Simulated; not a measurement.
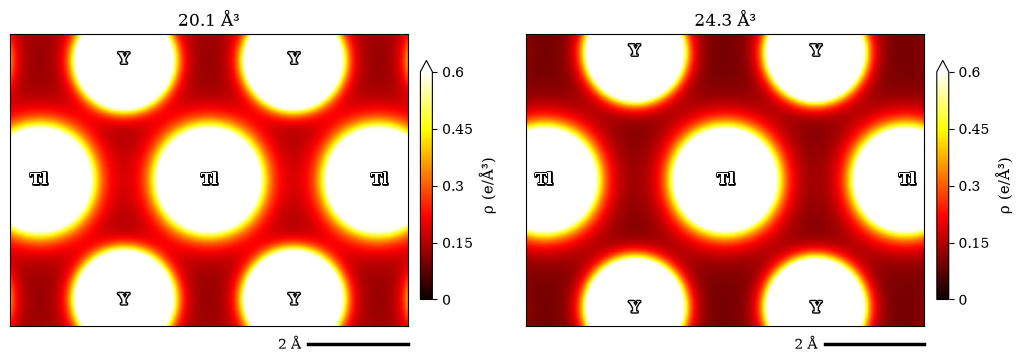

YTl. The valence charge density (pseudo) of cells scaled evenly to different volumes (given per atom above each panel), on the (011) plane of each (indices in the axes of the cell below), at one length scale and on one colour scale.

The calculation used an electronic-structure code, Kohn-Sham DFT of a periodic cell, PBEsol, built-in PAW.

The density is the valence pseudo-density of a PAW calculation; it isn't the true density close to the nuclei.

The largest cell:

```
Tl Y
1.0
     3.65054    0.00000    0.00000
     0.00000    3.65054    0.00000
     0.00000    0.00000    3.65054
Tl Y
1 1
Cartesian
  0.0000 0.0000 0.0000
  1.8253 1.8253 1.8253
```

| volume (Å³/atom) | Y–Tl contact in the plane (Å) | ρ at its midpoint (e/Å³) | pressure (GPa) | 
| --- | --- | --- | --- |
| 20.05 | 2.964 | 0.228 | 30.0 | 
| 21.28 | 3.024 | ? | ? | 
| 24.32 | 3.161 | 0.170 | 5.0 | 

**What values belong in the row with question marks?**

Over the known rows ln ρ falls by 1.49 per Å of Y–Tl distance (the line through the two), which gives 0.209 e/Å³ at 3.024 Å; the calculation gives 0.208 e/Å³. For the pressure, a straight line in volume between the neighbouring rows gives 22.8 GPa; the calculation gives 20.0, lower because pressure rises ever faster on compression.

Run times: 3 timed runs behind this (PBEsol cell relaxation; inputs of 2 atoms) took 3 to 3.6 s of wall time each, on 2 threads of Arm Neoverse V2. Launch command: `dft run input.yaml --threads 2 --pin off --max-ram 5632MiB --backend cpu --events-out ev --progress --plain --runs-dir out`. The hosts were shared with other jobs. The program was a development build.
